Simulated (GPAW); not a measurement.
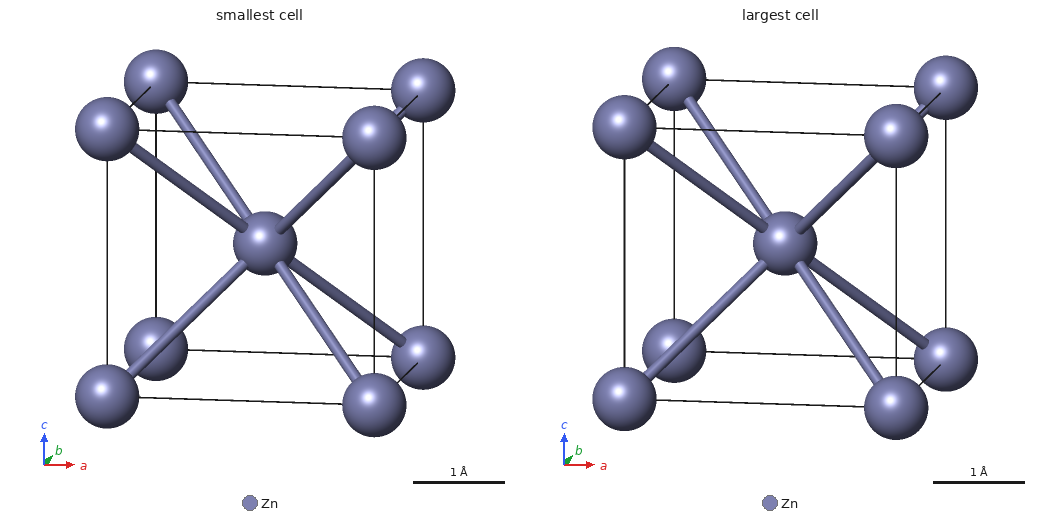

Zn, body-centred cubic (W type), space group Im-3m (No. 229), relaxed (cell and atoms, zero pressure) with five choices of dispersion term on top of PBEsol; the smallest and the largest of the relaxed conventional cells are drawn to one scale (sticks follow a distance rule). The start was a structure listed in the Materials Project. This isn't the form of Zn at room conditions, which is hcp.

Alike in all runs: GPAW 26.7.0; functional PBEsol; potentials PAW data sets generated in the run's folder for this functional; cutoff 600 eV; k mesh 12 × 12 × 12 on the run's cell of 1 atom; occupations fermi-dirac, width 0.05 eV; no spin polarisation; no spin-orbit coupling. All runs are metallic.

| level | volume (Å³/atom) | a (Å) |
| --- | --- | --- |
| D4 | ? | ? |
| D3(BJ)-ATM | 13.69 | 3.014 |
| D3 | 13.67 | 3.013 |
| D3(BJ) | 13.54 | 3.003 |
| none | 14.24 | 3.054 |

Question: What does D4 give?

Answer: Volume 13.88 Å³/atom; a 3.028 Å. That is between D3(BJ)-ATM and none in volume.

Question: Order the levels by the relaxed volume, smallest first.

Answer: D3(BJ) (13.54 Å³/atom), D3 (13.67 Å³/atom), D3(BJ)-ATM (13.69 Å³/atom), D4 (13.88 Å³/atom), none (14.24 Å³/atom). Rows within a few tenths of a per cent can't be told apart.

Caveat: the grids may change between steps; the relaxed volumes lie -12 to -8 % from the starting cell; pairwise dispersion terms can overbind metals strongly.

Run times: 5 timed runs behind this took 28 to 38 s of wall time each (median 34 s), on one thread of Arm Neoverse V2. Of these: PBEsol cell relaxation, 28 s; PBEsol+D3(BJ) cell relaxation, 34 s; PBEsol+D3 cell relaxation, 34 s; PBEsol+D4 cell relaxation, 38 s. Each time covers all that its run computed. The hosts were shared with other jobs, which can slow a run.
